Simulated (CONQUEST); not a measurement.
## Energy of SiC along an even scaling of the cell

System: SiC (F-43m, 4 atoms in the cell).
Method: Kohn-Sham DFT of a periodic cell, LDA, PseudoDojo NC LDA, no spin polarisation (CONQUEST 1.3).

The 7 runs differ only in the geometry, by an even scaling of the cell at fixed fractional positions. The structure derives from an entry of the Crystallography Open Database.

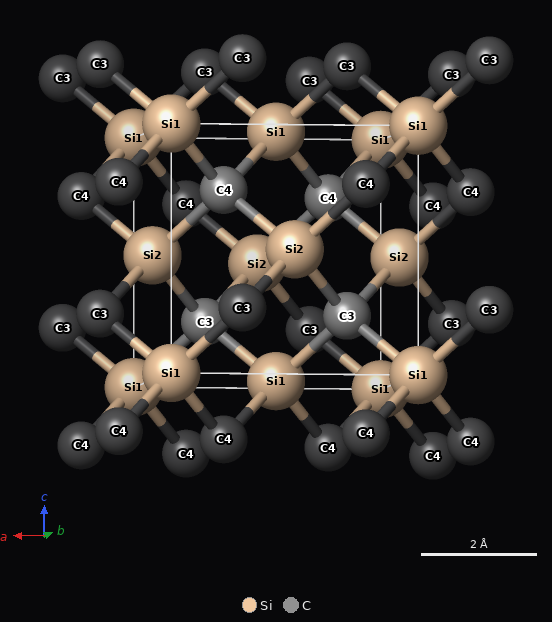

Figure 1. The structure of run 4 (ball-and-stick view of the cell 2 times as large as that of the calculation, set on its symmetry axes, seen at an oblique angle; neighbours outside the cell are drawn fainter; atoms are numbered from 1 in the order of the input).

### Input of run 4
```
IO.Title SiC
IO.Coordinates coords.dat
IO.FractionalAtomicCoords T
IO.Iprint 2
IO.Iprint_init 1
General.NumberOfSpecies 2
General.PseudopotentialType hamann
AtomMove.TypeOfRun static
AtomMove.FullStress T
Grid.PointsAlongX 32
Grid.PointsAlongY 32
Grid.PointsAlongZ 48
DM.SolutionMethod diagon
Diag.MPMesh T
Diag.GammaCentred T
Diag.MPMeshX 9
Diag.MPMeshY 9
Diag.MPMeshZ 6
Diag.kT 0.00183747
minE.SCTolerance 1e-6
SC.MaxIters 100
IO.AtomChargeOutput T
%block ChemicalSpeciesLabel
1 28.090 Si
2 12.010 C
%endblock
```

Command:
```bash
Conquest
```

Lattice vectors (Å) and fractional positions of run 4:
```
   3.081571    0.000000    0.000000
   0.000000    3.081571    0.000000
   0.000000    0.000000    4.358000
Si  0.000000  0.000000  0.000000
Si  0.500000  0.500000  0.500000
C   0.000000  0.500000  0.250000
C   0.500000  0.000000  0.750000
```

Run 6 has the same physical settings and fractional positions; its lattice vectors (Å) are:
```
   3.122123    0.000000    0.000000
   0.000000    3.122123    0.000000
   0.000000    0.000000    4.415349
```

### Results, with one run withheld

```csv
run,volume per atom (Å³),"free energy per atom, from the lowest run given (meV)",pressure (GPa),gap on the mesh (eV)
1,9.725,18.21,12.35,1.23
2,9.932,5.71,6.96,1.25
3,10.139,0.00,1.94,1.27
4,10.346,0.59,−2.67,1.29
5,10.553,6.73,−6.55,1.31
6,10.760,?,?,?
7,10.967,32.62,−13.47,1.34
```

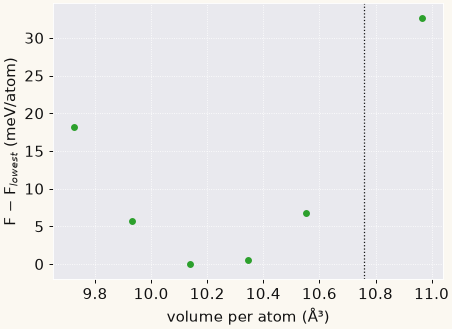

Figure 2. Free energy per atom of the runs given; the dotted line marks run 6.

Fit the runs given and predict run 6.

A cubic polynomial in V^(−2/3) (the Birch–Murnaghan form), fitted to the 6 runs given, misses them by at most 0.07 meV per atom. With x = V^(−2/3) − 0.21174 Å⁻², it reads F = −0.29176 − 422.65 x + 3.5567e+05 x² + 9.8599e+05 x³ (meV per atom). At run 6 it gives 17.53 meV per atom, and the run itself gives 17.40. The slope of the fit gives a pressure −dF/dV of −10.11 GPa there, and the run prints −10.06 GPa. The two needn't agree exactly: the fit is approximate, and the printed stress is taken on a finite basis. The fit has its minimum at 10.221 Å³ per atom, where V d²F/dV² gives 225 GPa: the bulk modulus at this level, since symmetry fixes the shape and the positions. The gap on the mesh goes, without turning, from 1.23 eV in run 1 to 1.34 eV in run 7; run 6 has 1.32 eV. These are gaps of this functional on this mesh, which can miss the band edges; they aren't the measured gap.

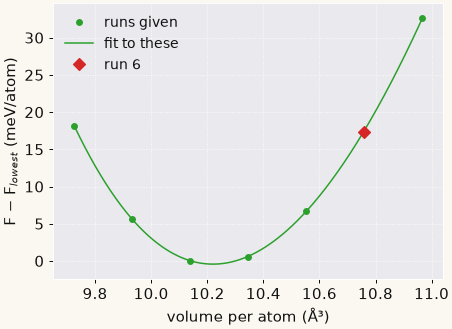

Figure 3. The fit and the withheld run.

### Some lines of the output (run 6)
```
[...]
      Using Fermi-Dirac smearing
          DFT Total Energy                 :       -20.435551183762769 Ha
          DFT Total Energy                 :       -20.596801504043682 Ha
          DFT Total Energy                 :       -20.606449721453266 Ha
          DFT Total Energy                 :       -20.606507347593407 Ha
          DFT Total Energy                 :       -20.606509250701301 Ha
          DFT Total Energy                 :       -20.606509514981198 Ha
          DFT Total Energy                 :       -20.606509516121086 Ha
      |* DFT total energy        =       -20.606509516121086 Ha
    force: Average pressure:    -10.06140917 GPa
```

Notes: With a small basis of atomic orbitals these values can differ much from converged plane-wave results.

Cost: 7 timed runs behind this (LDA equation of state) needed 2.5 to 2.9 min of wall time each (median 2.8 min), on one thread of Intel Xeon Platinum 8259CL (Skylake/Cascade Lake). The hosts were shared, so the times are rough.
